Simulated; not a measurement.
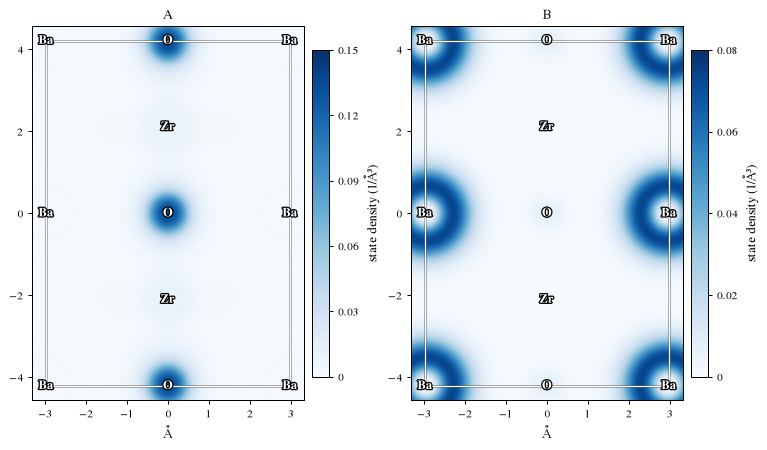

BaZrO$_{3}$: densities of the states in two energy windows, on the (010) plane of the conventional cell.

Space group I4/mcm; the calculation finds a residual pressure of about −3 GPa at this fixed cell. The cell comes from a database of computed structures, not from a measurement.

The calculation used DFT PBEsol, scalar-relativistic, plane waves, PAW.

The plotted fields are those of the smooth pseudo-waves, so they aren't physical inside the PAW spheres.

Question: The windows, about the valence-band maximum, are −10.8 to −10.0 eV and −3.7 to 0.0 eV. Which panel shows which?

Answer: Panel A: −3.7 to 0.0 eV, the whole upper valence band, mainly O 2p (85 %) and Zr 4d (10 %).
Panel B: −10.8 to −10.0 eV, a separate group of bands, mainly Ba 5p (95 %).
The characters are Löwdin shares on a minimal set of atomic orbitals.

Of two timed runs behind this (inputs of 10 atoms), the shorter needed 17 s of wall time and the longer 71 s, on 2 threads of Arm Neoverse N1. The hosts were shared with other jobs. The program was a development build.
